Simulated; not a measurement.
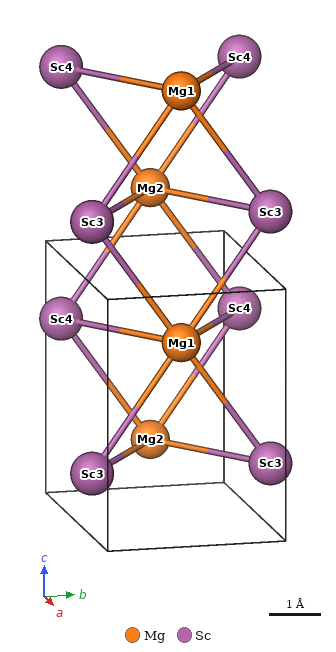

Reference structure: crystalline MgSc. A ball-and-stick model of the cell of the calculation, repeated 1 × 1 × 2 with one cell outlined, seen slightly off an axis.

Level of theory: DFT PBE, scalar-relativistic, plane waves, PAW. Settings: plane-wave cutoff 420 eV; k-point mesh 8 × 12 × 8; occupations gaussian; smearing width 0.1 eV; no spin polarisation.

Change: The volume is changed by +6.0 %. The atoms are relaxed in that cell.

> What does the calculation give for the changed structure?

It costs 11.9 meV per atom. The pressure goes from 0.0 to −2.6 GPa. Both are metals. The drawn cell changes as follows: a = c 5.083 → 5.183 Å (+2.0 %), b 3.605 → 3.676 Å (+2.0 %); the volume changes by +6.0 %. The atoms keep their places relative to the cell (all moves are under 0.005 Å). Some distances before and after: Mg–Sc 3.116 → 3.177 Å. The space group stays P4/mmm (No. 123).

The changed structure in the same view:

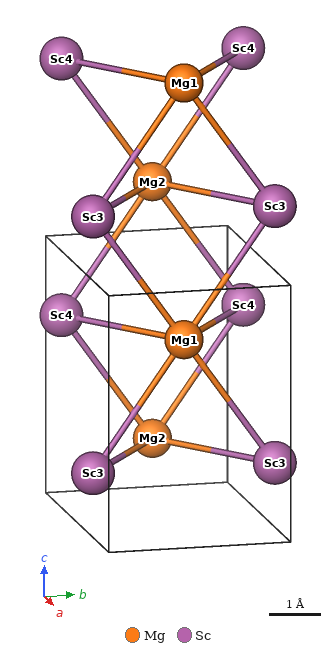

Wall-clock times with 4 atoms in the input: PBE fixed-volume relaxation, 38 s; PBE single point, 50 s. They ran on one thread of Intel Xeon 6975P-C (Granite Rapids). Each time covers all that its run computed. The hosts were shared, and the program was a development build.
